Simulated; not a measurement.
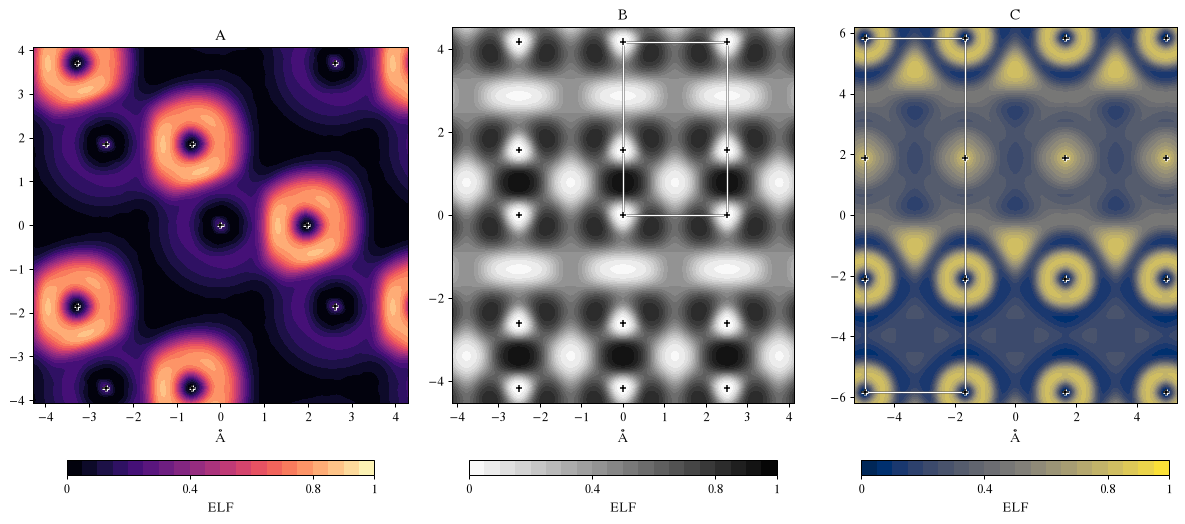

The ELF of 3 systems, each on a plane through atoms (crosses mark nuclei in the plane).

The calculation used DFT PBE, scalar-relativistic, plane waves, PAW.

System 1: C, the (100) plane of the conventional cell. Space group P6₃/mmc.

```xyz
4
Lattice="2.5116 0.0000 0.0000 -1.2558 2.1751 0.0000 0.0000 0.0000 4.1804" Properties=species:S:1:pos:R:3 pbc="T T T"
C     0.0000    1.4501    0.2622
C     1.2558    0.7250    2.3524
C     0.0000    1.4501    1.8279
C     1.2558    0.7250    3.9181
```

System 2: Zr2Au, the (100) plane of the conventional cell. Space group I4/mmm; computed without spin polarisation.

```
CELL_PARAMETERS angstrom
3.30854 0.00000 0.00000
0.00000 3.30854 0.00000
0.00000 0.00000 11.68487
ATOMIC_POSITIONS crystal
Zr 0.00000 0.00000 0.33959
Zr 0.50000 0.50000 0.83959
Zr 0.50000 0.50000 0.16041
Zr 0.00000 0.00000 0.66041
Au 0.00000 0.00000 0.00000
Au 0.50000 0.50000 0.50000
```

System 3: GaN, the (100) plane of the calculation cell. Space group F-43m; a cell that goes back to a database of computed crystals (as listed there, or changed since), not necessarily the ambient phase.

> Which map belongs to which system?

Panel A is system 3, GaN: the plane holds Ga and N. Ga–N (1.97 Å): the ELF peaks at about 0.85 in the valence shell of N, 0.7 Å from its nucleus, and is about 0.50 at the midpoint. Panel B is system 1, C: the plane holds C. C–C (1.57 Å): the ELF peaks at about 0.95 between the atoms; a covalent bond. Panel C is system 2, Zr2Au: the plane holds Zr and Au. Au–Au (3.31 Å): the ELF is about 0.20 at the midpoint; no localised pair shows between them.

Wall-clock times: PBE single point (32 atoms), 13 s on 4 threads; PBE cell relaxation (2 runs, 3 to 4 atoms), 4.9 s to 4.4 min each on one thread. They ran on various AMD EPYC and Arm Neoverse processors. Launch command of the longest: `dft run input.yaml --threads 1 --pin off --max-ram 2560MiB --backend cpu --events-out ev --progress --plain --runs-dir out`. Each time covers all that its run computed. The hosts were shared with other jobs. The program was a development build.
